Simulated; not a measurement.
System: Ni.

Space group Im-3m; the calculation finds a residual pressure of about 8 GPa at this fixed cell; spin-polarised. Net moment 0.6 μB in the 1-atom cell of the calculation; not all magnetic orders were tried. This isn't the usual form at ambient conditions. The cell comes from a database of computed structures, not from a measurement.

```xyz
2
Lattice="2.7674 0.0000 0.0000 0.0000 2.7674 0.0000 0.0000 0.0000 2.7674" Properties=species:S:1:pos:R:3 pbc="T T T"
Ni    0.0000    0.0000    0.0000
Ni    1.3837    1.3837    1.3837
```

The calculation used DFT PBE, scalar-relativistic, plane waves, PAW.

### What makes up the frontier states of this crystal?

The calculation finds no gap at the Fermi level. The states at the Fermi level: Ni 3d (over 95 %) by Löwdin projection on a minimal orbital set.

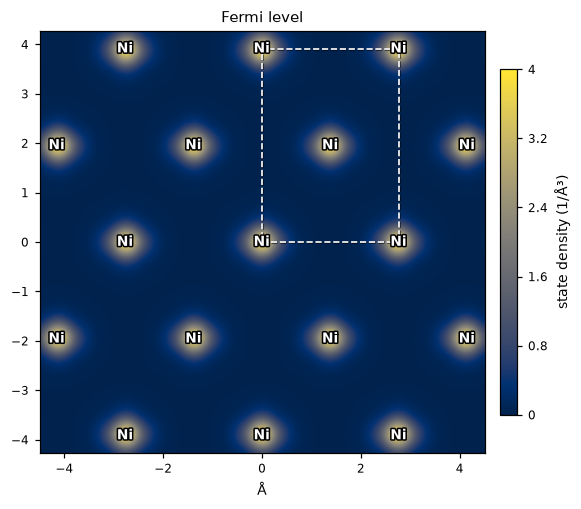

Computed densities of these states (window −0.25 to +0.25 eV about the Fermi level) on the (101) plane of the conventional cell.

In a PAW calculation such maps are meaningful between the atoms, not at the nuclei.

The run took 4.9 s on 2 threads of Arm Neoverse N1, on a shared host, peak memory 0.33 GiB.
